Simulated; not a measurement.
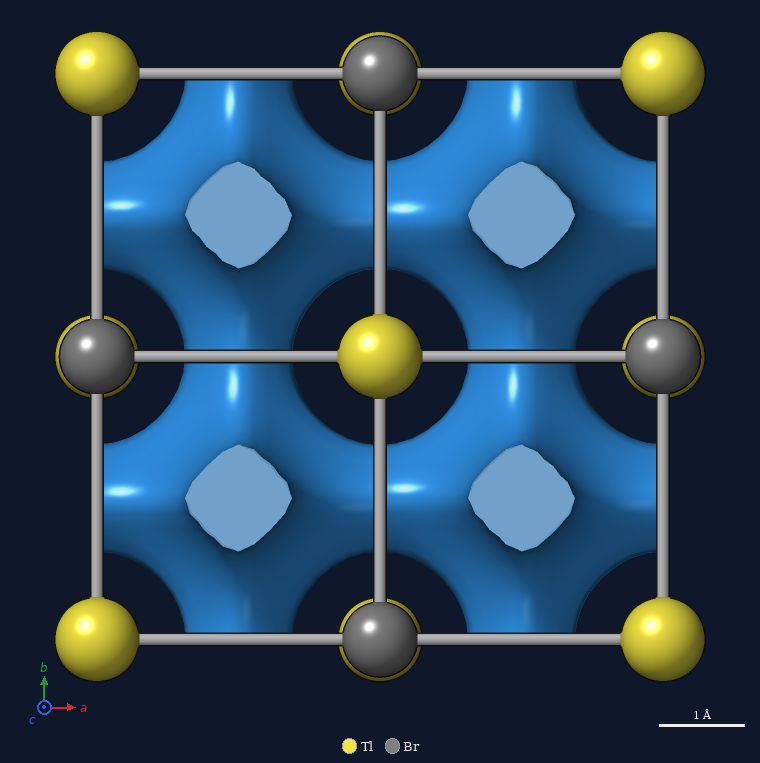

Crystal voids of TlBr (Fm-3m, No. 225): the blue surface encloses the regions where the procrystal electron density, the sum of the densities of spherically averaged neutral Hartree-Fock atoms, is below 0.007 e/bohr³ (1×1×1 cells, view along the c axis). No self-consistent density enters. Pale faces close the region where the drawn box cuts it. From Rb on the atoms have core potentials, so only their outer electrons count. The usual level for crystal voids is 0.002 e/bohr³; this crystal has almost no region below it, so a higher level is used, which marks the interstitial space of lowest density.

Origin of the cell: the input geometry of an electronic-structure calculation (not necessarily at equilibrium).

```cif
data_structure
_symmetry_space_group_name_H-M 'Fm-3m'
_symmetry_Int_Tables_number 225
_cell_length_a 6.6841
_cell_length_b 6.6841
_cell_length_c 6.6841
_cell_angle_alpha 90.000
_cell_angle_beta 90.000
_cell_angle_gamma 90.000
_cell_volume 298.62
loop_
_atom_site_label
_atom_site_type_symbol
_atom_site_symmetry_multiplicity
_atom_site_Wyckoff_symbol
_atom_site_fract_x
_atom_site_fract_y
_atom_site_fract_z
_atom_site_occupancy
Tl1 Tl 4 a 0.00000 0.00000 0.00000 1
Br1 Br 4 b 0.50000 0.00000 0.00000 1
```

Q: What share of the cell is void by this measure?

A: The voids take about 33 % of the cell (97 Å³ of 298.6 Å³) and are bounded by about 200 Å² of surface per cell.

Q: What shape does the empty space take in three dimensions?

A: Where they connect, they form a three-dimensional network.

Q: How low does the density fall, and where?

A: To about 0.0023 e/bohr³ near 0.25, 0.25, 0.25 (fractional), 2.9 Å from the nearest nucleus.

Q: At what density do the voids first join through the crystal?

A: At about 0.004 e/bohr³, as a three-dimensional network.

Time and hardware: the calculation behind this (2 atoms in its input) needed 20 s of wall time on one thread (processor not recorded). The program was a development build.
